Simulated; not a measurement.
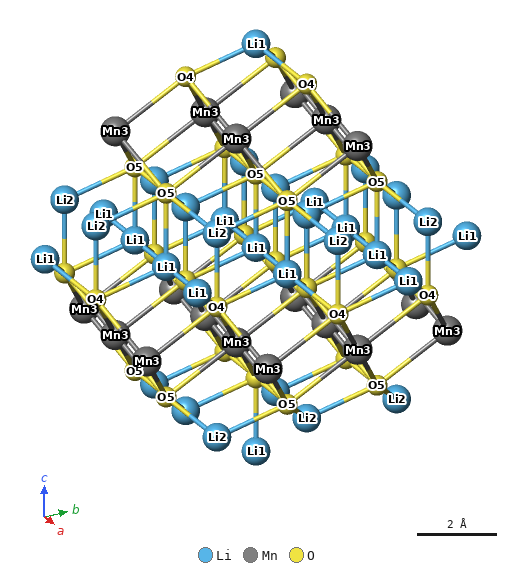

Crystalline Li₂MnO₂ (built on the database type) (coarse preliminary run), before the relaxation. The picture is a ball-and-stick view of the atoms within 5.8 Å of the atom that moves most (axes of the cell of the calculation), seen slightly off an axis.

Case: structure reported for this formula (P-3m1, No. 164).

Theory: DFT PBEsol, scalar-relativistic, plane waves, PAW.

Input
```yaml
crystal:
  lattice:
    - [3.1949994955, 0.0, 0.0]
    - [-1.5974997478, 2.7669507282, 0.0]
    - [0.0, 0.0, 5.303]
  atoms:
    - { symbol: Li, position: [0.6666666667, 0.3333333333, 0.391] }
    - { symbol: Li, position: [0.3333333333, 0.6666666667, 0.609] }
    - { symbol: Mn, position: [0.0, 0.0, 0.0], spin: 4.61 }
    - { symbol: O, position: [0.3333333333, 0.6666666667, 0.249], spin: 0.14 }
    - { symbol: O, position: [0.6666666667, 0.3333333333, 0.751], spin: 0.14 }
basis:
  ecutwfc: 420
kpoints:
  mp_grid: { grid: [6, 6, 4] }
hamiltonian:
  xc: pbesol
scf:
  occupations: { method: gaussian, width: 0.1 }
  lower_state_search: "off"
output:
  forces: true
  stress: true
  eigenvalues: true
  populations: true
magnetization:
  spin_polarized: true
relax:
  adjacent_minimum: "off"
  f_tol: 0.04
  max_steps: 70
  cell: { stress_tol: 0.4 }
```

Launched with:
```bash
dft run input.yaml --threads 1 --pin off --max-ram 2560MiB --backend cpu --events-out ev --progress --plain --runs-dir out
```

### Where does the relaxation end?

Over 3 accepted moves (4 points after the start) the energy falls by 0.144 eV per cell of the calculation. Largest force component: 0.95 eV/Å at the start, 0.033 eV/Å at the end. Pressure: −4.22 GPa at the start and −0.24 GPa at the end. The SCF was repeated once at an unchanged geometry on a basis and grid sized afresh for the cell, which shifted the energy by 4.3 meV per cell of the calculation at most. The largest moves relative to the cell, 0.12 Å, are those of Li1 and Li2. Li1 goes along −c. Largest moves by element: Li 0.12 Å, O 0.02 Å. Mn stays in place. Cell: a = b 3.195 → 3.170 Å (−0.8 %), c 5.303 → 5.219 Å (−1.6 %). Volume −3.1 %. Near-neighbour distances that change, for instance: Li1–Mn3 2.775 → 2.652 Å, Li1–Li2 2.177 → 2.292 Å, Li1–O5 1.909 → 2.016 Å, Li1–O4 1.992 → 1.938 Å. Among the angles between lasting bonds that change: O4–Li1–O4 106.6° → 109.8°, O4–Li1–O5 112.2° → 109.2°. The space group stays P-3m1 (No. 164).

History of the run:

| step | E − E(0), meV/atom | largest force component, eV/Å | pressure, GPa | volume, Å³/atom | note |
| --- | --- | --- | --- | --- | --- |
| 0 | 0.00 | 0.9487 | -4.22 | 9.376 |  |
| 1 | -20.16 | 0.5131 | -1.26 | 9.146 |  |
| 2 | -27.86 | 0.1796 | 0.79 | 9.001 |  |
| 3 | -29.66 | 0.0324 | -0.07 | 9.084 |  |
| 4 | -28.79 | 0.0326 | -0.24 | 9.084 | same geometry, new basis |

After the run, drawn alike:

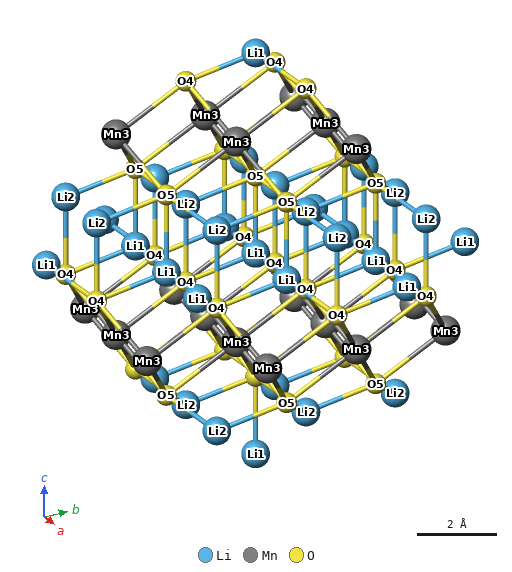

Time and hardware: the PBEsol cell relaxation behind this (5 atoms in its input) needed 13 s (wall time) on one thread of virtual AMD Turin (Zen 5), with a peak memory of 0.4 GiB. The host was shared with other jobs. The program was a development build.
